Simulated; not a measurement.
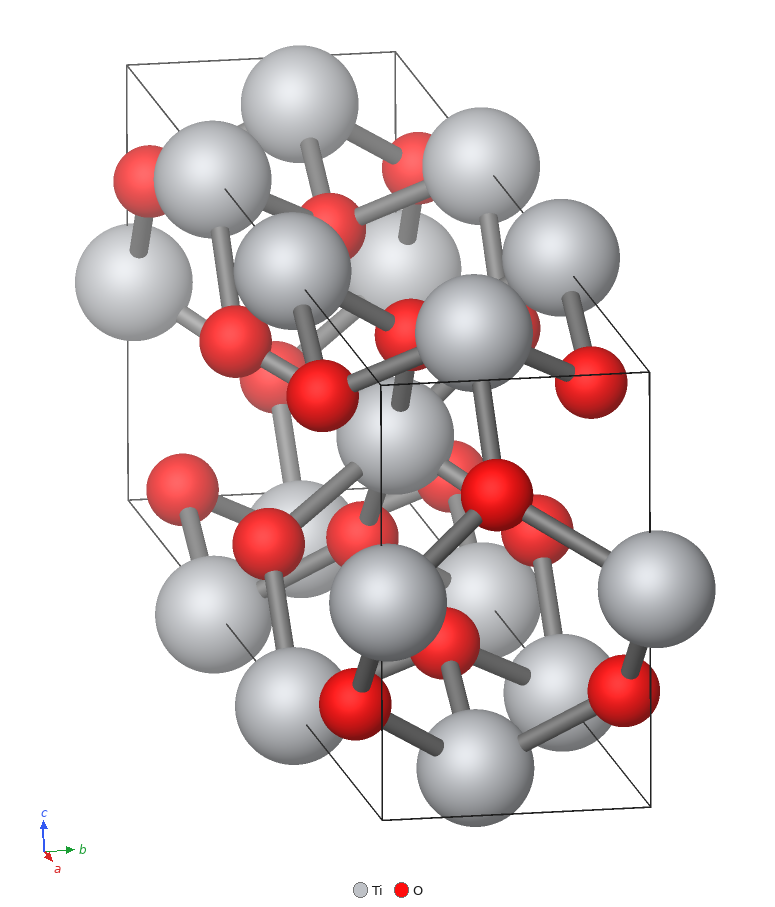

We look at a ball-and-stick model of the crystal slightly off an axis. One conventional unit cell is framed, with atoms on its boundary repeated.

Sticks mark O–Ti up to 2.43 Å (cut-off distances).

The composition is TiO2.

What is O bonded to?

Answer. Each O has three Ti.

Describe the environment of the Ti atoms.

Answer. Each Ti has six O in a distorted octahedral arrangement. Not all metal-metal contacts are counted.

Describe the bonded network.

Answer. The bonds build a three-dimensional framework.

The structure was taken from a structure listed in the Materials Project. It was relaxed at fixed volume with DFT LDA, scalar-relativistic, plane waves, PAW.

At this level of theory the run's own cell isn't at rest (stretched, at -8 GPa), so its distances can differ from those at equilibrium, the more so the softer the solid.

The LDA fixed-volume relaxation behind this (9 atoms in its input) took 4 min of wall time on 2 threads of Intel Xeon 6975P-C (Granite Rapids), with a peak memory of 0.85 GiB. The host was shared, and the program was a development build.
